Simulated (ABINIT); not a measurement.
## Ge2Mo: geometry relaxation (part 4 of 4)

Ge2Mo (I4/mmm, 3 atoms in the cell); Kohn-Sham DFT of a periodic cell, LDA, PseudoDojo NC SR LDA v0.4.1 standard, no spin polarisation (ABINIT 10.8.3); cutoff 1088.46 eV, 8×8×8 k-mesh, fermi-dirac of 0.05 eV. The structure derives from a Materials Project entry.

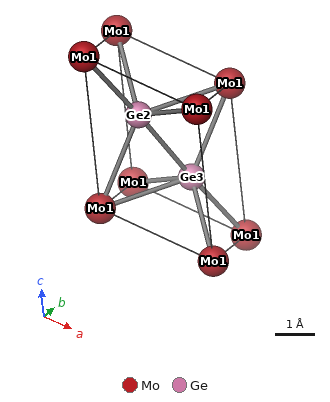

Fig. 1: The geometry at step 4 of the log (ball-and-stick view of the reduced cell, seen slightly off an axis; atoms are numbered from 1 in the order of the input).

### What the program printed, continued
```
 Cartesian coordinates (xcart) [bohr]
 -2.26748058077325E-19  2.49801406756688E-19  2.03049025784051E-20
  3.10691243426841E-16 -3.82062602084931E-16  5.18919316129058E+00
  8.16643288337153E-16 -9.54621122689337E-16  1.01622635167554E+01
 Reduced coordinates (xred)
  4.16528764925094E-20 -3.52855957040968E-20  3.72194191220774E-21
  3.38026108539367E-01  3.38026108539367E-01 -1.15228401225087E-17
  6.61973891460633E-01  6.61973891460633E-01 -2.22763942789256E-17
 Cartesian forces (fcart) [Ha/bohr]; max,rms= 5.22154E-06 2.46146E-06 (free atoms)
  8.23295228452017E-23  3.64673838596635E-22 -2.82344315340340E-22
  1.17082535828921E-21 -8.22542234213552E-22 -5.22154358695971E-06
 -1.25315488113441E-21  4.57868395616917E-22  5.22154358695971E-06
 Gradient of E wrt nuclear positions in reduced coordinates (gred)
  1.29279155340917E-21  3.04160497183063E-21 -3.55154608362789E-21
  4.00791500838705E-05  4.00791500838705E-05 -4.00791500838705E-05
 -4.00791500838705E-05 -4.00791500838705E-05  4.00791500838705E-05
 Scale of Primitive Cell (acell) [bohr]
  8.83736528741867E+00  8.83736528741867E+00  8.83736528741867E+00
 Real space primitive translations (rprimd) [bohr]
 -3.09695170197982E+00  3.09695170197982E+00  7.67572833902301E+00
  3.09695170197982E+00 -3.09695170197982E+00  7.67572833902302E+00
  3.09695170197982E+00  3.09695170197982E+00 -7.67572833902302E+00
 Unitary Cell Volume (ucvol) [Bohr^3]=  2.94475014541243E+02
 Angles (23,13,12)= [degrees]
  1.38971742313828E+02  1.38971742313828E+02  5.94179418800675E+01
 Lengths [Bohr]
  8.83736528741867E+00  8.83736528741867E+00  8.83736528741867E+00
 Stress tensor in cartesian coordinates (strten) [Ha/bohr^3]
 -6.48412299388001E-07  0.00000000000000E+00  0.00000000000000E+00
  0.00000000000000E+00 -6.48412299360246E-07  0.00000000000000E+00
  0.00000000000000E+00  0.00000000000000E+00  2.11804962235718E-07
 Total energy (etotal) [Ha]= -2.48866393124697E+02

 Difference of energy with previous step (new-old):
           Absolute (Ha)=-4.84415E-08
           Relative     =-1.94649E-10

--- Iteration: ( 9/50) Internal Cycle: (1/1)
--------------------------------------------------------------------------------

---SELF-CONSISTENT-FIELD CONVERGENCE--------------------------------------------

--- !BeginCycle
iteration_state: {dtset: 1, itime: 9, icycle: 1, }
solver: {iscf: 7, nstep: 80, nline: 4, wfoptalg: 0, }
tolerances: {tolvrs: 1.00E-12, }
...

     iter   Etot(hartree)      deltaE(h)  residm     vres2
 ETOT  1  -248.86639306495    -2.489E+02 2.238E-06 1.811E-03
 ETOT  2  -248.86639311859    -5.363E-08 2.185E-06 3.604E-04
 ETOT  3  -248.86639312461    -6.026E-09 3.595E-06 2.282E-04
 ETOT  4  -248.86639313461    -9.995E-09 2.181E-06 2.810E-06
 ETOT  5  -248.86639313479    -1.772E-10 3.580E-06 3.699E-08
 ETOT  6  -248.86639313479    -1.762E-12 2.162E-06 6.288E-10
 ETOT  7  -248.86639313479    -8.811E-13 3.550E-06 9.150E-12
 ETOT  8  -248.86639313478     6.565E-12 2.139E-06 2.233E-13

 At SCF step    8       vres2   =  2.23E-13 < tolvrs=  1.00E-12 =>converged.

 Cartesian components of stress tensor (hartree/bohr^3)
  sigma(1 1)= -1.54049613E-07  sigma(3 2)=  0.00000000E+00
  sigma(2 2)= -1.54049613E-07  sigma(3 1)=  0.00000000E+00
  sigma(3 3)= -3.01639930E-08  sigma(2 1)=  0.00000000E+00

--- !ResultsGS
iteration_state: {dtset: 1, itime: 9, icycle: 1, }
comment   : Summary of ground state results
lattice_vectors:
- [ -3.0970690,   3.0970690,   7.6754314, ]
- [  3.0970690,  -3.0970690,   7.6754314, ]
- [  3.0970690,   3.0970690,  -7.6754314, ]
lattice_lengths: [   8.83719,    8.83719,    8.83719, ]
lattice_angles: [138.969, 138.969,  59.422, ] # degrees, (23, 13, 12)
lattice_volume:   2.9448592E+02
convergence: {deltae:  6.565E-12, res2:  2.233E-13, residm:  2.139E-06, diffor: null, }
etotal    :  -2.48866393E+02
entropy   :   0.00000000E+00
fermie    :   4.19262663E-01
cartesian_stress_tensor: # hartree/bohr^3
- [ -1.54049613E-07,   0.00000000E+00,   0.00000000E+00, ]
- [  0.00000000E+00,  -1.54049613E-07,   0.00000000E+00, ]
- [  0.00000000E+00,   0.00000000E+00,  -3.01639930E-08, ]
pressure_GPa:   3.3173E-03
xred      :
- [  4.2036E-20,  -3.4949E-20,   4.4031E-21, Mo]
- [  3.3802E-01,   3.3802E-01,  -1.1530E-17, Ge]
- [  6.6198E-01,   6.6198E-01,  -2.2271E-17, Ge]
cartesian_forces: # hartree/bohr
- [ -0.00000000E+00,  -0.00000000E+00,  -0.00000000E+00, ]
- [ -3.12968110E-22,   1.38109778E-21,   3.94303375E-06, ]
- [  3.12968110E-22,  -1.38109778E-21,  -3.94303375E-06, ]
force_length_stats: {min:   0.00000000E+00, max:   3.94303375E-06, mean:   2.62868916E-06, }
...

 Integrated electronic density in atomic spheres:
 ------------------------------------------------
 Atom  Sphere_radius  Integrated_density
    1        2.00000         10.59777679
    2        2.00000         11.60776039
    3        2.00000         11.60776039

---OUTPUT-----------------------------------------------------------------------

 Cartesian coordinates (xcart) [bohr]
 -2.24790707705540E-19  2.52063881651590E-19  2.06052971776628E-20
  3.65133601463223E-16 -4.36554270724614E-16  5.18893060901960E+00
  3.18113346442874E-16 -4.56064655631323E-16  1.01619321484621E+01
 Reduced coordinates (xred)
  4.20362299108880E-20 -3.49485894268041E-20  4.40306209872638E-21
  3.38022083253310E-01  3.38022083253310E-01 -1.15303646914205E-17
  6.61977916746690E-01  6.61977916746690E-01 -2.22712685424468E-17
 Cartesian forces (fcart) [Ha/bohr]; max,rms= 3.94303E-06 1.85876E-06 (free atoms)
 -0.00000000000000E+00 -0.00000000000000E+00 -0.00000000000000E+00
 -3.12968110389978E-22  1.38109778411862E-21  3.94303374675977E-06
  3.12968110389978E-22 -1.38109778411862E-21 -3.94303374675977E-06
 Gradient of E wrt nuclear positions in reduced coordinates (gred)
 -0.00000000000000E+00 -0.00000000000000E+00 -0.00000000000000E+00
 -3.02644849473140E-05 -3.02644849473140E-05  3.02644849473140E-05
  3.02644849473140E-05  3.02644849473140E-05 -3.02644849473140E-05
 Scale of Primitive Cell (acell) [bohr]
  8.83718955249324E+00  8.83718955249324E+00  8.83718955249324E+00
 Real space primitive translations (rprimd) [bohr]
 -3.09706896411238E+00  3.09706896411238E+00  7.67543137874083E+00
  3.09706896411238E+00 -3.09706896411238E+00  7.67543137874083E+00
  3.09706896411238E+00  3.09706896411238E+00 -7.67543137874083E+00
 Unitary Cell Volume (ucvol) [Bohr^3]=  2.94485921228806E+02
 Angles (23,13,12)= [degrees]
  1.38969266187367E+02  1.38969266187367E+02  5.94217179578109E+01
 Lengths [Bohr]
  8.83718955249324E+00  8.83718955249324E+00  8.83718955249324E+00
 Stress tensor in cartesian coordinates (strten) [Ha/bohr^3]
 -1.54049612677287E-07  0.00000000000000E+00  0.00000000000000E+00
  0.00000000000000E+00 -1.54049612663409E-07  0.00000000000000E+00
  0.00000000000000E+00  0.00000000000000E+00 -3.01639929561892E-08
 Total energy (etotal) [Ha]= -2.48866393134782E+02

 Difference of energy with previous step (new-old):
           Absolute (Ha)=-1.00848E-08
           Relative     =-4.05231E-11

 At Broyd/MD step   9, gradients are converged :
  max grad (force/stress) = 1.5405E-05 < tolmxf= 2.0000E-05 ha/bohr (free atoms)

================================================================================

 ----iterations are completed or convergence reached----

 Mean square residual over all n,k,spin=   14.684E-10; max=  21.394E-07
 reduced coordinates (array xred) for    3 atoms
       0.000000000000     -0.000000000000      0.000000000000
       0.338022083253      0.338022083253     -0.000000000000
       0.661977916747      0.661977916747     -0.000000000000
 rms dE/dt=  2.4711E-05; max dE/dt=  3.0264E-05; dE/dt below (all hartree)
    1       0.000000000000      0.000000000000      0.000000000000
    2      -0.000030264485     -0.000030264485      0.000030264485
    3       0.000030264485      0.000030264485     -0.000030264485

 cartesian coordinates (angstrom) at end:
    1     -0.00000000000000     0.00000000000000     0.00000000000000
    2      0.00000000000000    -0.00000000000000     2.74586382538737
    3      0.00000000000000    -0.00000000000000     5.37746290806055

 cartesian forces (hartree/bohr) at end:
    1     -0.00000000000000    -0.00000000000000    -0.00000000000000
    2     -0.00000000000000     0.00000000000000     0.00000394303375
    3      0.00000000000000    -0.00000000000000    -0.00000394303375
 frms,max,avg= 1.8587639E-06 3.9430337E-06   0.000E+00  0.000E+00  0.000E+00 h/b

 cartesian forces (eV/Angstrom) at end:
    1     -0.00000000000000    -0.00000000000000    -0.00000000000000
    2     -0.00000000000000     0.00000000000000     0.00020275894752
    3      0.00000000000000    -0.00000000000000    -0.00020275894752
 frms,max,avg= 9.5581484E-05 2.0275895E-04   0.000E+00  0.000E+00  0.000E+00 e/A
 length scales=  8.837189552493  8.837189552493  8.837189552493 bohr
              =  4.676439316437  4.676439316437  4.676439316437 angstroms
 Fermi (or HOMO) energy (hartree) =   0.41926   Average Vxc (hartree)=  -0.49759
 Eigenvalues (hartree) for nkpt=  59  k points:
 kpt#   1, nband= 26, wtk=  0.00195, kpt=  0.0000  0.0000  0.0000 (reduced coord)
  -1.80932   -0.86113   -0.85853   -0.85853   -0.49193   -0.49187   -0.49137   -0.49033
  -0.49033   -0.48903   -0.48856   -0.48856   -0.48831   -0.48653   -0.08727    0.19608
   0.24673    0.31962    0.33249    0.33249    0.43745    0.52839    0.55668    0.55901
   0.55901    0.60606
      occupation numbers for kpt#   1
   2.00000    2.00000    2.00000    2.00000    2.00000    2.00000    2.00000    2.00000
   2.00000    2.00000    2.00000    2.00000    2.00000    2.00000    2.00000    2.00000
   2.00000    2.00000    2.00000    2.00000    0.00010    0.00000    0.00000    0.00000
   0.00000    0.00000
 prteigrs : prtvol=0 or 1, do not print more k-points.

--- !EnergyTerms
iteration_state     : {dtset: 1, itime: 9, icycle: 1, }
comment             : Components of total free energy in Hartree
kinetic             :  1.56575255876044E+02
hartree             :  4.73655071863197E+01
xc                  : -5.33752618564050E+01
Ewald energy        : -1.83753829159031E+02
psp_core            :  1.09053544609351E+01
local_psp           : -1.42452527080541E+02
non_local_psp       : -8.41307050035341E+01
internal            : -2.48866205576212E+02
'-kT*entropy'       : -1.87558569889342E-04
total_energy        : -2.48866393134782E+02
total_energy_eV     : -6.77199954723471E+03
band_energy         : -1.51589884057331E+01
...

 rms coord change=  2.0242E-04   atom, delta coord (reduced):
     1        0.000000000000     -0.000000000000      0.000000000000
     2       -0.000303626747     -0.000303626747     -0.000000000000
     3        0.000303626747      0.000303626747     -0.000000000000

 Cartesian components of stress tensor (hartree/bohr^3)
  sigma(1 1)= -1.54049613E-07  sigma(3 2)=  0.00000000E+00
  sigma(2 2)= -1.54049613E-07  sigma(3 1)=  0.00000000E+00
  sigma(3 3)= -3.01639930E-08  sigma(2 1)=  0.00000000E+00

-Cartesian components of stress tensor (GPa)         [Pressure=  3.3173E-03 GPa]
- sigma(1 1)= -4.53229608E-03  sigma(3 2)=  0.00000000E+00
- sigma(2 2)= -4.53229608E-03  sigma(3 1)=  0.00000000E+00
- sigma(3 3)= -8.87455312E-04  sigma(2 1)=  0.00000000E+00

== END DATASET(S) ==============================================================
================================================================================

 -outvars: echo values of variables after computation  --------
            acell      8.8371895525E+00  8.8371895525E+00  8.8371895525E+00 Bohr
           etotal     -2.4886639313E+02
            fcart     -0.0000000000E+00 -0.0000000000E+00 -0.0000000000E+00
                      -3.1296811039E-22  1.3810977841E-21  3.9430337468E-06
                       3.1296811039E-22 -1.3810977841E-21 -3.9430337468E-06
            rprim     -3.5045858706E-01  3.5045858706E-01  8.6853759707E-01
                       3.5045858706E-01 -3.5045858706E-01  8.6853759707E-01
                       3.5045858706E-01  3.5045858706E-01 -8.6853759707E-01
           strten     -1.5404961268E-07 -1.5404961266E-07 -3.0163992956E-08
                       0.0000000000E+00  0.0000000000E+00  0.0000000000E+00
           xangst     -1.1895411966E-19  1.3338646177E-19  1.0903853683E-20
                       1.9322038070E-16 -2.3101457123E-16  2.7458638254E+00
                       1.6833833331E-16 -2.4133902229E-16  5.3774629081E+00
             xred      4.2036229911E-20 -3.4948589427E-20  4.4030620987E-21
                       3.3802208325E-01  3.3802208325E-01 -1.1530364691E-17
                       6.6197791675E-01  6.6197791675E-01 -2.2271268542E-17
 Calculation completed.
```

### Trajectory as extended XYZ (Å, eV, eV/Å), 9 frames, from step=0 to step=8
```
3
Lattice="-1.6601 1.6601 4.0932 1.6601 -1.6601 4.0932 1.6601 1.6601 -4.0932" Properties=species:S:1:pos:R:3:forces:R:3 step=0 energy=-6771.97112
Mo    0.0000    0.0000    0.0000    0.0000   0.0000   0.0000
Ge    0.0000    0.0000    2.7697    0.0000   0.0000   0.0354
Ge    0.0000    0.0000    5.4167    0.0000   0.0000  -0.0354
3
Lattice="-1.6495 1.6495 4.0722 1.6495 -1.6495 4.0722 1.6495 1.6495 -4.0722" Properties=species:S:1:pos:R:3:forces:R:3 step=1 energy=-6771.99310
Mo    0.0000    0.0000    0.0000    0.0000   0.0000   0.0000
Ge    0.0000    0.0000    2.7558    0.0000   0.0000  -0.0208
Ge    0.0000    0.0000    5.3886    0.0000   0.0000   0.0208
3
Lattice="-1.6396 1.6396 4.0562 1.6396 -1.6396 4.0562 1.6396 1.6396 -4.0562" Properties=species:S:1:pos:R:3:forces:R:3 step=2 energy=-6771.99930
Mo    0.0000    0.0000    0.0000    0.0000   0.0000   0.0000
Ge    0.0000    0.0000    2.7446    0.0000   0.0000  -0.0559
Ge    0.0000    0.0000    5.3677    0.0000   0.0000   0.0559
3
Lattice="-1.6396 1.6396 4.0586 1.6396 -1.6396 4.0586 1.6396 1.6396 -4.0586" Properties=species:S:1:pos:R:3:forces:R:3 step=3 energy=-6771.99943
Mo    0.0000    0.0000    0.0000    0.0000   0.0000   0.0000
Ge    0.0000    0.0000    2.7457    0.0000   0.0000  -0.0411
Ge    0.0000    0.0000    5.3715    0.0000   0.0000   0.0411
3
Lattice="-1.6389 1.6389 4.0625 1.6389 -1.6389 4.0625 1.6389 1.6389 -4.0625" Properties=species:S:1:pos:R:3:forces:R:3 step=4 energy=-6771.99954
Mo    0.0000    0.0000    0.0000    0.0000   0.0000   0.0000
Ge    0.0000    0.0000    2.7471    0.0000   0.0000  -0.0105
Ge    0.0000    0.0000    5.3780    0.0000   0.0000   0.0105
3
Lattice="-1.6388 1.6388 4.0625 1.6388 -1.6388 4.0625 1.6388 1.6388 -4.0625" Properties=species:S:1:pos:R:3:forces:R:3 step=5 energy=-6771.99954
Mo    0.0000    0.0000    0.0000    0.0000   0.0000   0.0000
Ge    0.0000    0.0000    2.7469    0.0000   0.0000  -0.0067
Ge    0.0000    0.0000    5.3782    0.0000   0.0000   0.0067
3
Lattice="-1.6388 1.6388 4.0622 1.6388 -1.6388 4.0622 1.6388 1.6388 -4.0622" Properties=species:S:1:pos:R:3:forces:R:3 step=6 energy=-6771.99955
Mo    0.0000    0.0000    0.0000    0.0000   0.0000   0.0000
Ge    0.0000    0.0000    2.7464    0.0000   0.0000  -0.0027
Ge    0.0000    0.0000    5.3780    0.0000   0.0000   0.0027
3
Lattice="-1.6388 1.6388 4.0618 1.6388 -1.6388 4.0618 1.6388 1.6388 -4.0618" Properties=species:S:1:pos:R:3:forces:R:3 step=7 energy=-6771.99955
Mo    0.0000    0.0000    0.0000    0.0000   0.0000   0.0000
Ge    0.0000    0.0000    2.7460    0.0000   0.0000  -0.0003
Ge    0.0000    0.0000    5.3776    0.0000   0.0000   0.0003
3
Lattice="-1.6389 1.6389 4.0617 1.6389 -1.6389 4.0617 1.6389 1.6389 -4.0617" Properties=species:S:1:pos:R:3:forces:R:3 step=8 energy=-6771.99955
Mo    0.0000    0.0000    0.0000    0.0000   0.0000   0.0000
Ge    0.0000    0.0000    2.7459    0.0000   0.0000   0.0002
Ge    0.0000    0.0000    5.3775    0.0000   0.0000  -0.0002
```

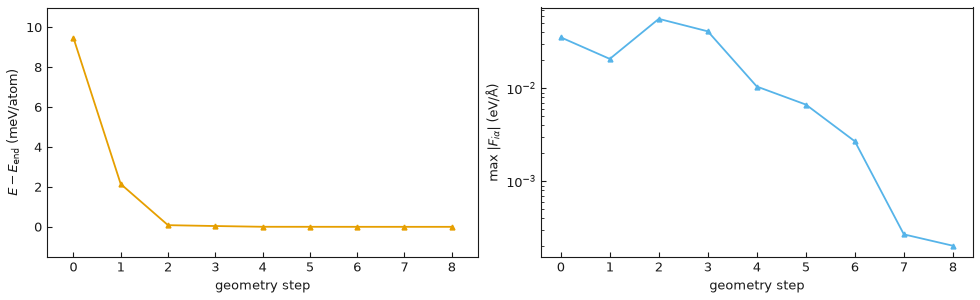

Fig. 2: Progress of the relaxation, step by step (steps are counted from 0).

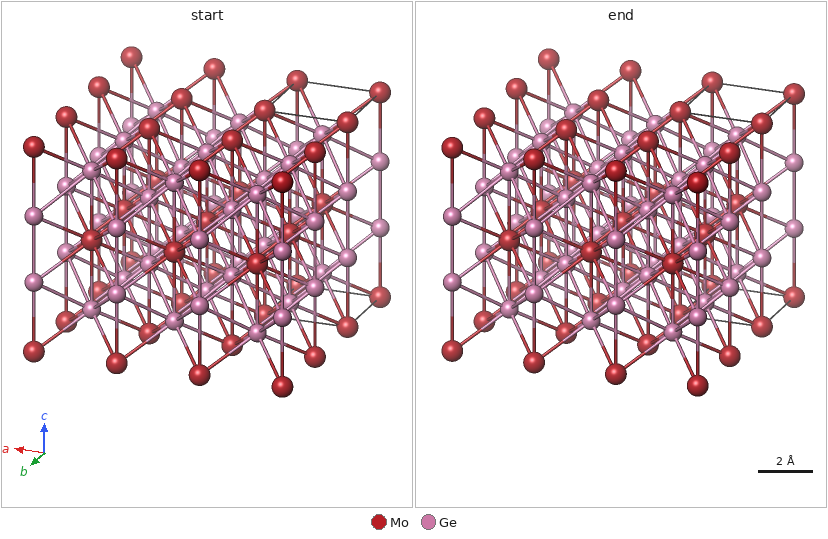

Fig. 3: Before (left) and after (right) the relaxation, at one scale (ball-and-stick view of the cell 2 times as large as that of the calculation, set on its symmetry axes, repeated 3 × 3 × 1, seen at an oblique angle). No atom moves by more than 0.005 Å relative to the cell. The drawn cell changes as follows: a = b 3.320 → 3.278 Å (−1.3 %), c 8.186 → 8.123 Å (−0.8 %); the volume changes by −3.3 %. Among the contacts that change: Ge2–Ge3 2.757 → 2.723 Å, Mo1–Ge2 2.695 → 2.665 Å. The space group stays I4/mmm (No. 139). After 8 geometry steps the energy has fallen by 9.5 meV per atom. Largest force component: 0.035 eV/Å at the start, 0.0002 eV/Å at the end. (Atoms are counted from 1 in the order of the input.)

This output came from the following input.

### The input
```
# Pseudopotentials
pp_dirpath "./"
pseudos "Mo.upf, Ge.upf"

# Structure
acell 3*1.0
rprim
    -3.1371276582     3.1371276582     7.7350074415
     3.1371276582    -3.1371276582     7.7350074415
     3.1371276582     3.1371276582    -7.7350074415
ntypat 2
znucl 42 32
natom 3
typat 1 2 2
chkprim 0
chksymtnons 0
tolsym 1.0e-6
xred
            0.0            0.0            0.0
   0.3383257100   0.3383257100            0.0
   0.6616742900   0.6616742900            0.0

# Plane-wave basis
ecut 40.0
ecutsm 0.5

# k points
kptopt 1
ngkpt 8 8 8
nshiftk 1
shiftk 0.0 0.0 0.0

# Exchange and correlation
ixc 7

# Bands and occupations
nband 26
occopt 3
tsmear 0.00183747

# SCF cycle
nstep 80
tolvrs 1.0e-12

# Output
iomode 3
prteig 0
prtebands 0
prtwf 0
prtden 0

# Relaxation
ionmov 2
optcell 2
ntime 50
tolmxf 2.0e-5
dilatmx 1.08
```

Command:
```bash
mpirun --bind-to none -np 4 abinit run.abi > log 2>&1
```

### Results in brief

| quantity | value |
| --- | --- |
| outcome | converged |
| space group (tolerance 0.01 Å) | I4/mmm (139) |
| electrons treated | 42 |
| free energy | −6771.9995 eV |
| Fermi energy | 11.409 eV |
| gap on the k-point mesh | none (metallic) |
| pressure | 0.00 GPa |
| final volume | 43.64 Å³ |
| largest force (length of the vector) at the end | under 0.001 eV/Å |
| final cell | a = 4.676 Å, b = 4.676 Å, c = 4.676 Å, α = 138.97°, β = 138.97°, γ = 59.42° |
| hardware | 4 threads of Arm Neoverse V2, 112 GiB of memory available, shared host |
| wall time | 14 min (CPU time 57 min) |
| peak memory | 0.56 GiB |
